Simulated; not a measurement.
LaSi$_{3}$Ir

The calculation's input:

```
crystal:
  lattice:
    - [-2.14610628, 2.14610628, 4.93132883]
    - [2.14610628, -2.14610628, 4.93132883]
    - [2.14610628, 2.14610628, -4.93132883]
  atoms:
    - { symbol: La, position: [0.0, 0.0, 0.0] }
    - { symbol: Si, position: [0.7615, 0.2615, 0.5] }
    - { symbol: Si, position: [0.2615, 0.7615, 0.5] }
    - { symbol: Si, position: [0.4112, 0.4112, 0.0] }
    - { symbol: Ir, position: [0.6553, 0.6553, 0.0] }
basis:
  ecutwfc: 500
kpoints:
  mp_grid: { grid: [10, 10, 10] }
hamiltonian:
  xc: r2scan
scf:
  occupations: { method: gaussian, width: 0.05 }
output:
  forces: true
  stress: true
  eigenvalues: true
  write_density: true
  write_potential: true
  elf: true
  volumetric_format: npy
relax:
  adjacent_minimum: "off"
  f_tol: 0.005
  max_steps: 80
  cell: { stress_tol: 0.05 }
```

Launched as:

```sh
dft run input.yaml --threads 8 --pin off --max-ram 14336MiB --backend cpu --events-out ev --progress --plain --runs-dir out
```

Below, planes, directions and counts refer to the conventional cell (a = 4.29 Å, b = 4.29 Å, c = 9.87 Å, α = 90.00°, β = 90.00°, γ = 90.00°).

Space group I4mm; computed without spin polarisation.

Theory: DFT r2SCAN, scalar-relativistic, plane waves, PAW.

Question: What will maps of the valence pseudo-density and electron localisation function show?

Answer: Si–Ir (2.39 Å): ρ at the midpoint is about 0.65 e/Å³; the ELF peaks at about 0.80 in the valence shell of Si, 0.8 Å from its nucleus, and is about 0.50 at the midpoint.
La–Si (3.17 Å): the density is about 0.16 e/Å³ at the midpoint; the ELF peaks at about 0.65 in the valence shell of Si, 1.0 Å from its nucleus, and drops to about 0.10 between the two atoms.
La–Si (3.37 Å): ρ at the midpoint is about 0.12 e/Å³; the ELF peaks at about 0.60 in the valence shell of Si, 1.0 Å from its nucleus, and drops to about 0.10 between the two atoms.

Question: Metal or insulator at this level of theory?

Answer: It has no gap at the Fermi level at this level of theory.

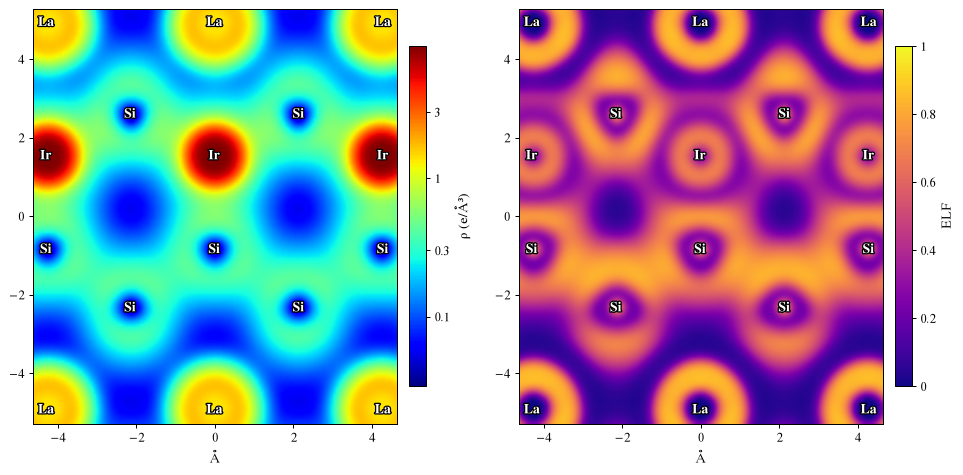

Computed valence pseudo-density and electron localisation function on the (100) plane of the conventional cell, in this order. 

Core electrons are frozen (PAW), and the valence fields are smoothed inside the atomic spheres.

The r2SCAN cell relaxation behind this (5 atoms in its input) took 39 s of wall time on 8 threads of Arm Neoverse V2, with a peak memory of 1.1 GiB. The host was shared, so the time is rough. The program was a development build.
